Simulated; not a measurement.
# A point defect in Si: what the electrons do

Supercell: a = 10.16 Å, b = 10.69 Å, c = 14.25 Å, α = 108.32°, β = 92.88°, γ = 109.83°.

Method: DFT PBE, scalar-relativistic, plane waves, PAW.

Core electrons are frozen (PAW), so the maps are meaningful between the atoms, not at the nuclei.

Part 1: The defect

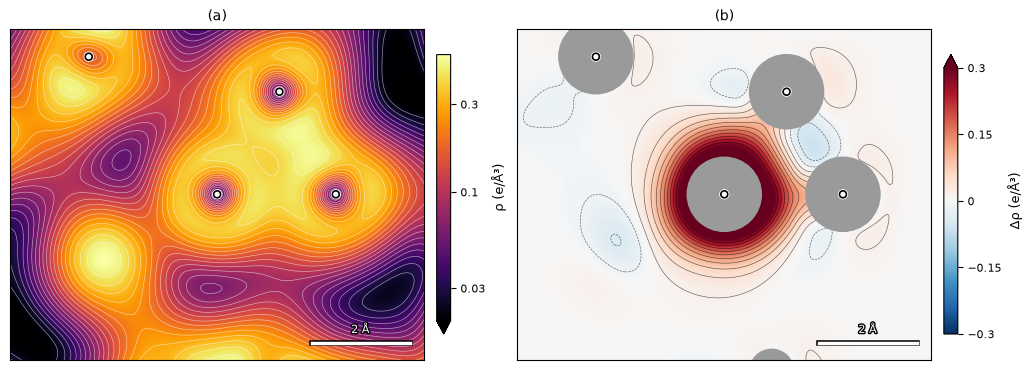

A point defect in Si, in a 64-site supercell (relaxed): (a) valence pseudo-density and (b) its difference from the perfect crystal, on a plane through the defect site (centre) and two of its neighbours; periodic copies of the defect may show near the edges. Circles mark nuclei; grey discs cover the cores in (b).

Host space group I4/mmm; k mesh 1×1×1 (Γ alone, too coarse to place levels well against the band edges), Gaussian smearing of 0.05 eV; spin-polarised. The host cell comes from a database of computed structures, not from a measurement. The defect started at one place with small seeded moments; other sites and spin states weren't tried.

**Which defect is it: interstitial H, a silicon vacancy or interstitial Si?**

Interstitial Si: the cell holds an extra atom off the host sites. Counted by group (filled d shells left out), the cell holds 4 valence electrons more than the perfect one, and no moment.

Part 2: States near the Fermi level

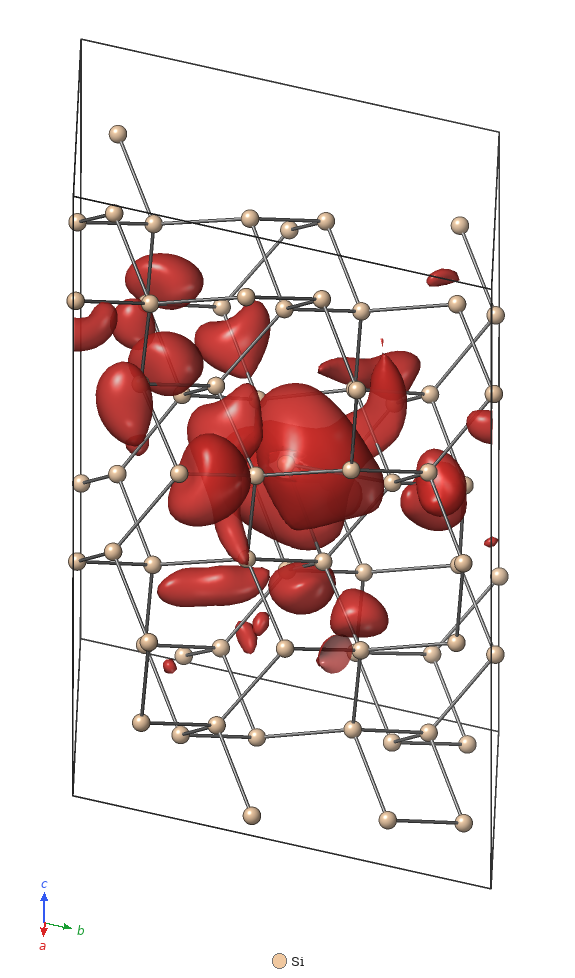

Interstitial Si in Si (64-site supercell, relaxed). Density of the Kohn–Sham states between −0.41 and −0.35 eV from the Fermi level (set midway between the highest filled and lowest empty level), scaled to one electron: red surface at 0.004 1/Å³, in the supercell (defect at the centre) seen at an oblique angle.

**Is this a localised defect state, and where does it sit?**

The summed density of these states is localised: about 65 % of it stands above the even share that like atoms far from the site hold, and about 40 % lies on the nine atoms within 3.0 Å of the site, out of 65. The largest shares are on the Si atom at the site (20 %).
Shares are sums over atomic cells sized by the Bader volumes.
Projected on a minimal set of atomic orbitals, a measure other than the cells, its character is Si 3p (80 %) and Si 3s (20 %).
The window holds 2 spin-orbitals, filled.
The perfect supercell's gap on this k mesh is 1.3 eV (semilocal functionals narrow gaps, and a coarse mesh can miss the band edges).

Part 3: Changing the charge

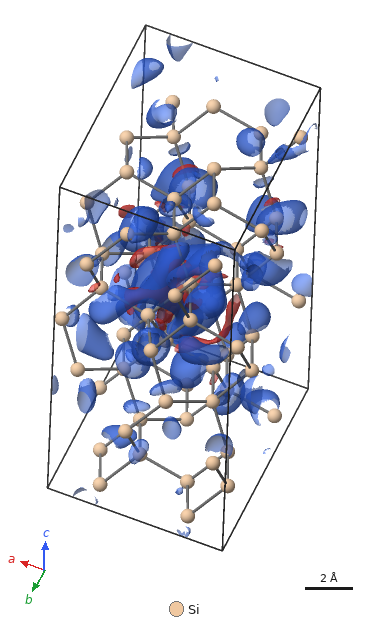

Interstitial Si in Si (64-site supercell, charge +1 at the neutral defect's positions). Change of density from the neutral defect, for each electron removed, positive where density is lost: blue surfaces at +0.002 and red ones at −0.002 1/Å³, in the supercell (defect at the centre) seen at an oblique angle (the regions close to the nuclei are left out). Cores are masked to 0.8 Å (Si).

Host space group I4/mmm; k mesh 1×1×1 (Γ alone, too coarse to place levels well against the band edges), Gaussian smearing of 0.05 eV; spin-polarised; the charge is compensated by a uniform background, with no correction for the cell's size. The Si atom has relaxed 1.0 Å away from where it was put; distances are from its end position. The host cell comes from a database of computed structures, not from a measurement. The defect started at one place with small seeded moments; other sites and spin states weren't tried.

**Where does the charge come from or go?**

The map is the change of the whole density, so it holds the host's screening as well as the carrier: about 10 % of it stands above the even share that like atoms far from the site hold, and about 20 % lies on the nine atoms within 3.0 Å of the site, out of 65. The largest shares are on the Si atom at the site (under 10 %).
Shares are sums over atomic cells sized by the Bader volumes.
The moment goes from 0.0 to 1.0 μB.
The moment changes by about one μB, so the electron removed is of one spin; this alone doesn't say whether it belongs to the defect or to a host band.

Run times: 7.7 min (neutral defect), 8.3 s (perfect supercell), 25 s (state densities) and 7.8 min (charged defect), on 4 threads of Arm Neoverse N1, on a shared host.
